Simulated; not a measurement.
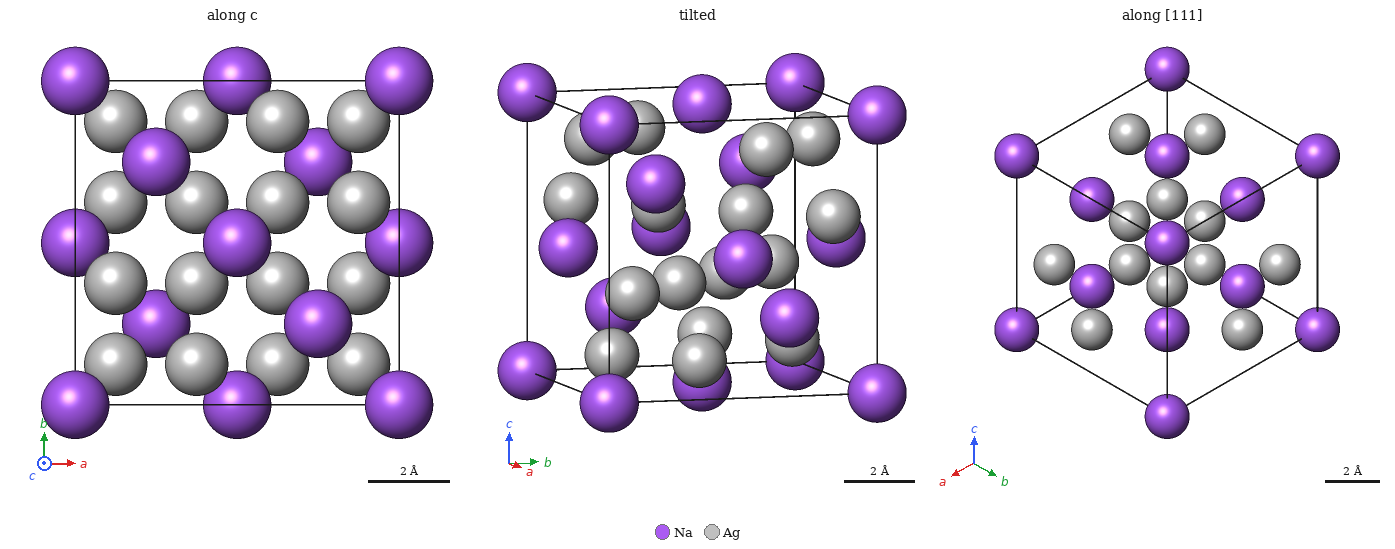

Spheres-only drawing of the structure, looking along the c axis, slightly off an axis and along [111]. Atoms at the boundary of the conventional unit cell (the box) are drawn once for each face, edge or corner they touch. Cell: a = 8.022 Å, b = 8.022 Å, c = 8.022 Å, α = 90.00°, β = 90.00°, γ = 90.00°.

The material is NaAg2. Space group Fd-3m (No. 227), lattice face-centred cubic. This arrangement goes by the name cubic Laves phase (C15, MgCu₂ type). In the cell are 8 Na, 16 Ag, which makes 8 formula units. Each Na has twelve Ag and four Na (about 3.3 Å to Ag, 3.5 Å to Na). Each Ag atom is coordinated by six Na and six Ag (about 3.3 Å to Na, 2.8 Å to Ag).

Source of the structure: a structure as deposited in the Crystallography Open Database. The picture shows the end point of a geometry optimisation with DFT PBE, scalar-relativistic, plane waves, PAW.

Timing: the PBE cell relaxation behind this (6 atoms in its input) needed 16 s (wall time) on one thread (processor not recorded). Launch command: `dft run input.yaml --threads 1 --pin off --max-ram 2560MiB --backend cpu --events-out ev --progress --plain --runs-dir out`. The program was a development build.
